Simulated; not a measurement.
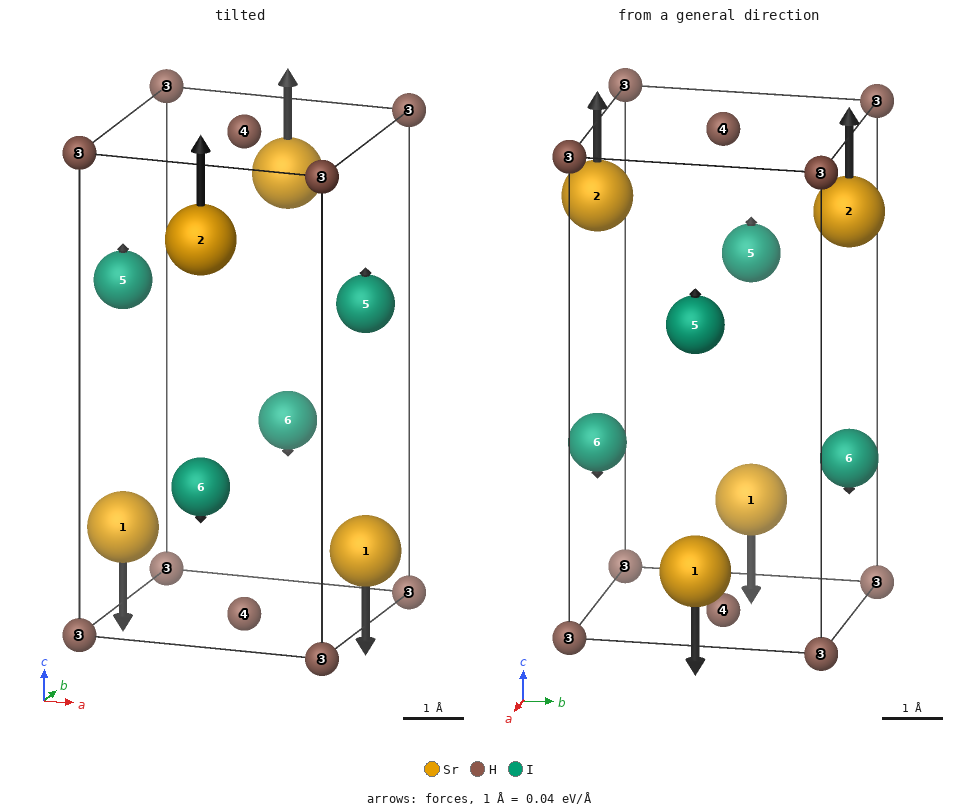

Spheres-only representation of a periodic structure, projected slightly off an axis and from a general direction. The frame is the simulation cell; atoms at its boundary are shown with their periodic copies. The arrows are the computed forces on the atoms.

System: SrHI. Computational set-up: DFT, PBE, plane waves, PAW, a cutoff energy of 420 eV, the zone sampled with 6×6×4 points, Fermi-Dirac smearing of 0.02 eV, no spin polarisation.

### Are the forces small enough to call this converged?

No. The atoms still feel forces of up to about 0.05 eV/Å, above a usual threshold of 0.01 to 0.03 eV/Å.

### Which atom feels the largest force?

Sr1 and Sr2, about 0.05 eV/Å.

The model was built from a structure as deposited in the Crystallography Open Database. Earlier steps of the study may have refined or changed the cell and positions. A calculation with the program used it as input.

Run time: the PBE band structure behind this (6 atoms in its input) took 6.6 s on 2 threads of AMD EPYC 7R13 (Zen 3), with a peak memory of 0.71 GiB. The host was shared, so the time is rough. The program was a development build.
